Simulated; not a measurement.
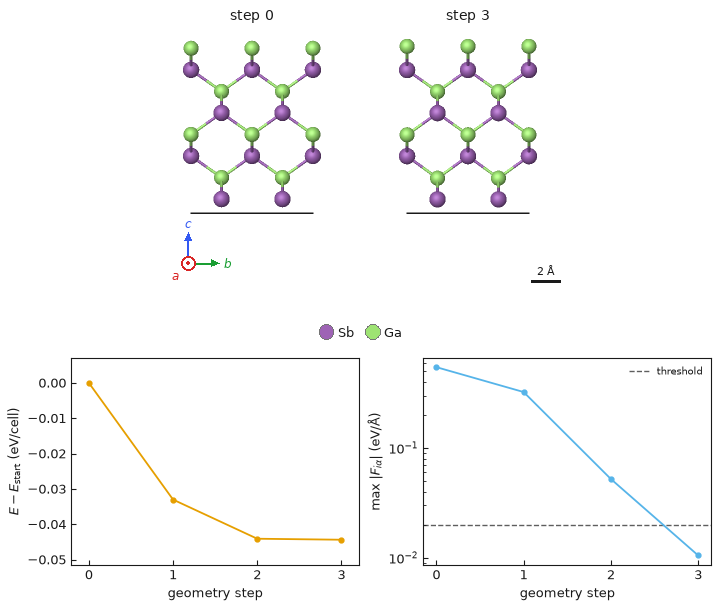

First and last geometry of a relaxation of a slab of composition GaSb (cut from the F-43m phase), with the history of the run. A ball-and-stick model of the 1 × 2 repeat of the cell, outlined in the plane, without the vacuum, seen along the a axis.

Case: (1 0 0) slab, atoms relaxed. The slab is the (1 0 0) face of GaSb.

Level of theory: DFT PBEsol, scalar-relativistic, plane waves, PAW. (plane-wave cutoff 420 eV; k-point mesh 8 × 8 × 1; occupations gaussian; smearing width 0.1 eV; no spin polarisation; dipole correction; atoms relaxed in a fixed cell; force threshold 0.02 eV/Å; at most 60 steps)

> Read the history and describe the run.

It converged. After 3 geometry steps the energy has fallen by 44.4 meV per cell of the calculation. The largest force component goes from 0.54 to 0.011 eV/Å. The largest move relative to the structure's centre is that of a Ga atom, 0.14 Å along the normal (+c). Largest moves by element: Ga 0.14 Å, Sb 0.02 Å. The lattice vectors keep their values. Among the contacts that change: Ga–Sb 2.646 → 2.737 Å, Ga–Sb 2.646 → 2.666 Å, Ga–Sb 2.646 → 2.631 Å. Bond angles that change, for instance: Ga–Sb–Ga 109.5° → 104.3°, Sb–Ga–Sb 109.5° → 104.3°.

Cost: the PBEsol relaxation behind this (8 atoms in its input) took 6.7 min of wall time on one thread (processor not recorded). The program was a development build.
